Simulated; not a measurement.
A series of calculations on Zr$_{2}$Au

### Relaxation

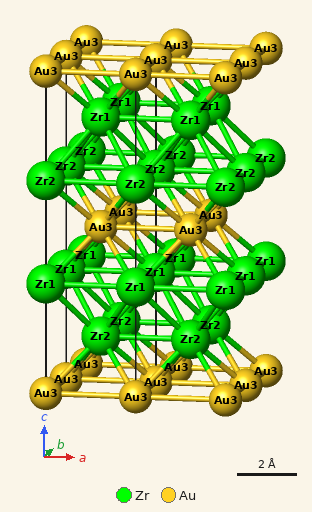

This is the input geometry for a relaxation of a crystal of Zr$_{2}$Au (set up in I4/mmm). A ball-and-stick model of the conventional cell (2 times the calculation's cell), repeated 2 × 2 × 1 with one cell outlined, seen slightly off an axis. Lengths and directions refer to the drawn axes.

Case: relaxed at 15 GPa.

Level of theory: DFT PBEsol, scalar-relativistic, plane waves, PAW.

The input:
```yaml
crystal:
  lattice:
    - [-1.5788079629, 1.5788079629, 5.6027702843]
    - [1.5788079629, -1.5788079629, 5.6027702843]
    - [1.5788079629, 1.5788079629, -5.6027702843]
  atoms:
    - { symbol: Zr, position: [0.3398971012, 0.3398971012, 0.0] }
    - { symbol: Zr, position: [0.6601028988, 0.6601028988, 0.0] }
    - { symbol: Au, position: [0.0, 0.0, 0.0] }
basis:
  ecutwfc: 420
kpoints:
  mp_grid: { grid: [18, 18, 18] }
hamiltonian:
  xc: pbesol
scf:
  occupations: { method: gaussian, width: 0.1 }
output:
  forces: true
  stress: true
  eigenvalues: true
relax:
  adjacent_minimum: "off"
  f_tol: 0.008
  max_steps: 50
  cell: { stress_tol: 0.08, p_target: 15.0 }
```

Command:
```bash
dft run input.yaml --threads 1 --pin off --max-ram 2560MiB --backend cpu --events-out ev --progress --plain --runs-dir out
```

Q: Predict the outcome.

A: No atom moves by more than 0.005 Å relative to the cell. Cell: a = b 3.158 → 3.136 Å (−0.7 %), c 11.206 → 11.374 Å (+1.5 %). Volume +0.1 %. Near-neighbour distances that change, for instance: Zr1–Zr1 3.158 → 3.136 Å, Au3–Au3 3.158 → 3.136 Å, Zr1–Zr2 3.007 → 3.014 Å, Zr1–Au3 2.864 → 2.871 Å. The space group stays I4/mmm (No. 139). Over 4 accepted moves (6 points after the start) the energy falls by 2.6 meV per atom. With the target pressure of 15 GPa, the enthalpy E + pV changes by −0.4 meV per atom. Largest force component: 0.04 eV/Å at the start, 0.00039 eV/Å at the end. Pressure: 15.43 GPa at the start and 15.00 GPa at the end. The line search rejected the trial step at point 1 of the run, counted from 0. The SCF was repeated once at an unchanged geometry on a basis and grid sized afresh for the cell, which shifted the energy by less than 0.05 meV per atom at most. The run took 3.5 min on 1 thread of Arm Neoverse V2, with other jobs on the host, peak memory 0.79 GiB.

After the run, drawn alike:

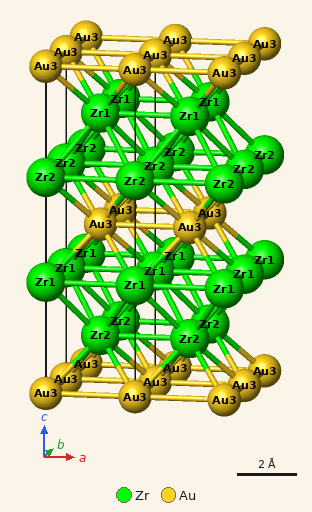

### Relaxation

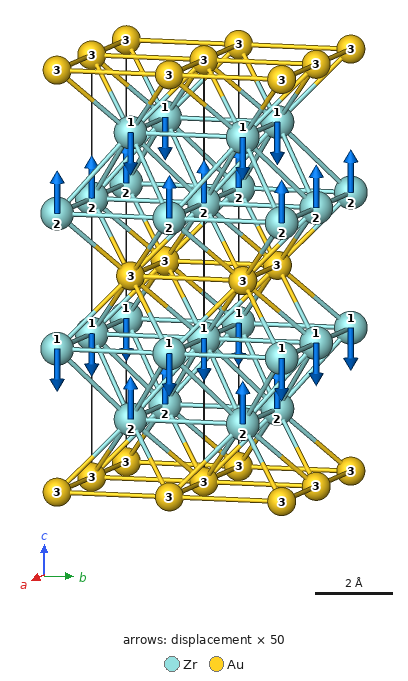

This is a relaxation of a crystal of Zr2Au (set up in I4/mmm). The starting structure is drawn; blue arrows show the displacements (the part carried along by the change of the cell is left out), magnified 50 times.

Style: ball-and-stick. Shown: the conventional cell (2 times the calculation's cell), repeated 2 × 2 × 1 with one cell outlined, slightly off an axis. Lengths and directions refer to the drawn axes.

Case: relaxed at 30 GPa.

Theory: DFT PBEsol, scalar-relativistic, plane waves, PAW.

Input
```yaml
crystal:
  lattice:
    - [-1.5299379289, 1.5299379289, 5.5486775577]
    - [1.5299379289, -1.5299379289, 5.5486775577]
    - [1.5299379289, 1.5299379289, -5.5486775577]
  atoms:
    - { symbol: Zr, position: [0.3397355329, 0.3397355329, 0.0] }
    - { symbol: Zr, position: [0.6602644671, 0.6602644671, 0.0] }
    - { symbol: Au, position: [0.0, 0.0, 0.0] }
basis:
  ecutwfc: 420
kpoints:
  mp_grid: { grid: [20, 20, 20] }
hamiltonian:
  xc: pbesol
scf:
  occupations: { method: gaussian, width: 0.1 }
output:
  forces: true
  stress: true
  eigenvalues: true
relax:
  adjacent_minimum: "off"
  f_tol: 0.008
  max_steps: 50
  cell: { stress_tol: 0.08, p_target: 30.0 }
```

Command:
```bash
dft run input.yaml --threads 1 --pin off --max-ram 2560MiB --backend cpu --events-out ev --progress --plain --runs-dir out
```

### Which element moves most?

Zirconium: up to 0.023 Å, against 0.000 Å for gold.

### What did the optimiser do to the structure, and how much energy did it gain?

The energy rises by 0.157 eV per cell of the calculation in 8 accepted moves (12 points after the start). With the target pressure of 30 GPa, the enthalpy E + pV changes by −0.100 eV per cell of the calculation. Largest force component: 0.11 eV/Å at the start, 0.004 eV/Å at the end. Pressure: 31.09 GPa at the start and 30.01 GPa at the end. The line search rejected the trial steps at points 1, 6 of the run, counted from 0. At 2 points the geometry stayed and the basis and grid were re-selected for the new cell (energy shift of 2.9 meV per cell of the calculation at most each time). The largest moves relative to the cell, 0.023 Å, are those of Zr1 and Zr2. Zr2 goes along +c. Au stays in place. Cell: a = b 3.060 → 2.833 Å (−7.4 %), c 11.097 → 12.604 Å (+13.6 %). Volume −2.6 %. Some distances before and after: Zr1–Zr1 3.060 → 2.833 Å, Au3–Au3 3.060 → 2.833 Å, Zr1–Au3 2.801 → 2.861 Å, Zr1–Zr2 2.941 → 2.988 Å. The space group stays I4/mmm (No. 139). Cost: 7.7 min on 1 thread of Arm Neoverse V2, with other jobs on the host, peak memory 0.9 GiB.

### A change

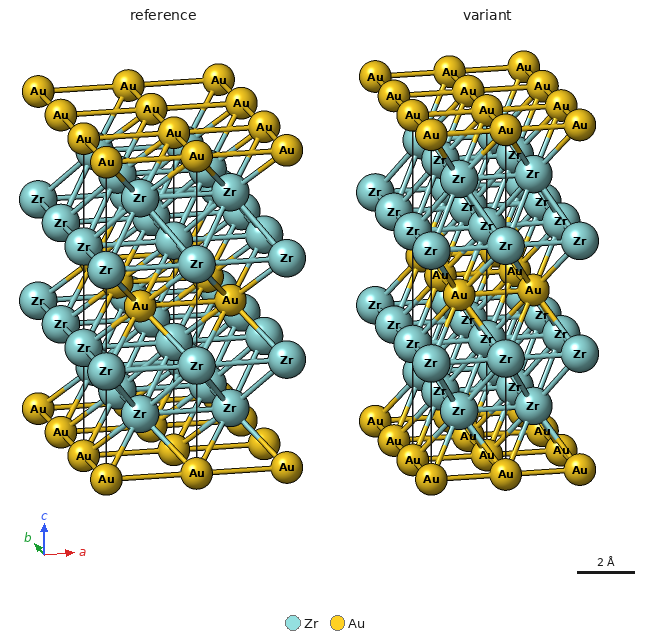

Left: crystalline Zr2Au (set up in I4/mmm). Right: the same structure after one change, at the same scale. A ball-and-stick model of the conventional cell (2 times the calculation's cell), repeated 2 × 3 × 1 with one cell outlined, seen slightly off an axis. Lengths and directions refer to the drawn axes.

Method: DFT PBEsol, scalar-relativistic, plane waves, PAW. Settings: plane-wave cutoff 420 eV; occupations gaussian; smearing width 0.1 eV; no spin polarisation. The k-mesh is chosen for each cell (18×18×18, 22×22×22).

The crystal is put under a hydrostatic pressure of 60 GPa. Cell and atoms are relaxed at that pressure.

Q: And its effect?

A: The energy rises by 804 meV per atom. (The two runs use different k-meshes.) The pressure goes from 0.0 to 60.0 GPa. The volume changes by −26.4 %, with a = b 3.266 → 2.687 Å (−17.7 %), c 11.532 → 12.532 Å (+8.7 %). The largest moves relative to the cell, 0.047 Å, are those of Zr atoms. Au stays in place. Near-neighbour distances before and after: Zr–Zr 3.266 → 2.687 Å, Au–Au 3.266 → 2.687 Å, Zr–Zr 3.108 → 2.881 Å, Au–Zr 2.954 → 2.795 Å. The space group stays I4/mmm (No. 139).

### Series

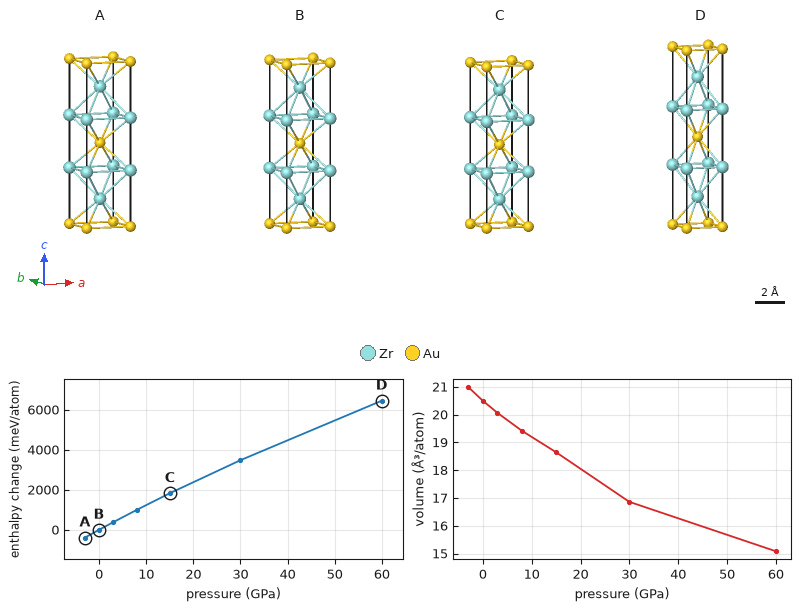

Members of a series of calculations on crystalline Zr2Au (set up in I4/mmm), marked on the first curve. Style: ball-and-stick. Shown: the conventional cell (2 times the calculation's cell), slightly off an axis. Lengths and directions refer to the drawn axes.

All numbers below come from DFT PBEsol, scalar-relativistic, plane waves, PAW. (plane-wave cutoff 420 eV; occupations gaussian; smearing width 0.1 eV; no spin polarisation) The k-mesh is chosen for each cell (18×18×18, 20×20×20, 22×22×22).

Q: How does the crystal respond to pressure?

A: The structure is relaxed at several pressures. A (pressure −3.0 GPa): enthalpy change −388 meV/atom, volume 20.99 Å³ per atom. B (pressure 0.0 GPa): enthalpy change 0.0 meV/atom, volume 20.50 Å³ per atom. C (pressure 15.0 GPa): enthalpy change 1826 meV/atom, volume 18.64 Å³ per atom. D (pressure 60.0 GPa): enthalpy change 6452 meV/atom, volume 15.08 Å³ per atom. The rest compares A with D. The volume changes by −28.2 %, with a = b 3.292 → 2.687 Å (−18.4 %), c 11.620 → 12.532 Å (+7.8 %). Among the bonded contacts that change: Zr–Zr 3.292 → 2.687 Å, Au–Au 3.292 → 2.687 Å, Zr–Zr 3.134 → 2.881 Å.

### Series

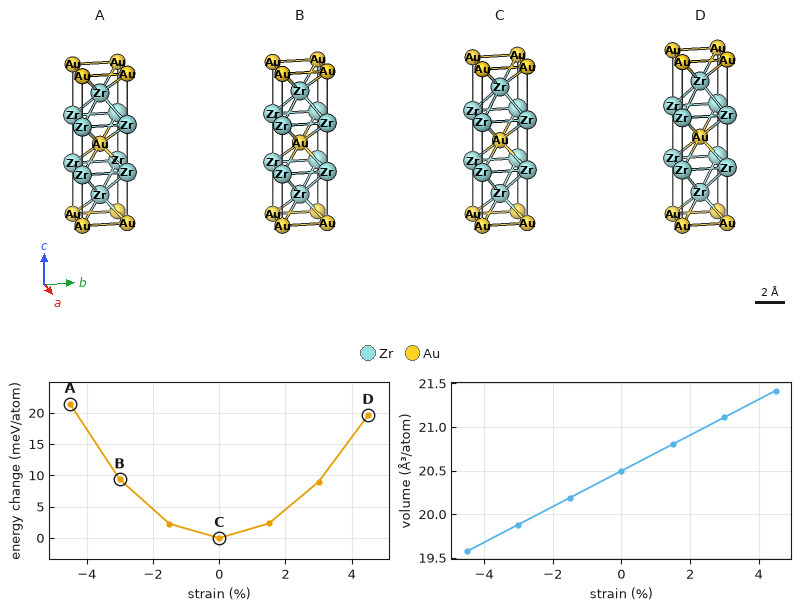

Members of a series of calculations on solid Zr2Au (set up in I4/mmm), marked on the first curve. Style: ball-and-stick. Shown: the cell of the calculation, slightly off an axis.

The calculation used DFT PBEsol, scalar-relativistic, plane waves, PAW. (plane-wave cutoff 420 eV; k-point mesh 12 × 12 × 4; occupations gaussian; smearing width 0.1 eV; no spin polarisation)

Which kind of strain is it, and how does the structure respond?

Answer. Strain along c alone, the other axes held, atoms relaxed. A (strain −4.5 %): energy change 21.4 meV/atom, volume 19.57 Å³ per atom. B (strain −3.0 %): energy change 9.4 meV/atom, volume 19.88 Å³ per atom. C (strain 0.0 %): energy change 0.0 meV/atom, volume 20.50 Å³ per atom. D (strain 4.5 %): energy change 19.7 meV/atom, volume 21.42 Å³ per atom. The rest compares A with D. The drawn cell changes as follows: a = b unchanged at 3.266 Å, c 11.013 → 12.051 Å (+9.4 %); the volume changes by +9.4 %. Near-neighbour distances before and after: Zr–Zr 3.044 → 3.170 Å, Au–Zr 2.905 → 3.008 Å.
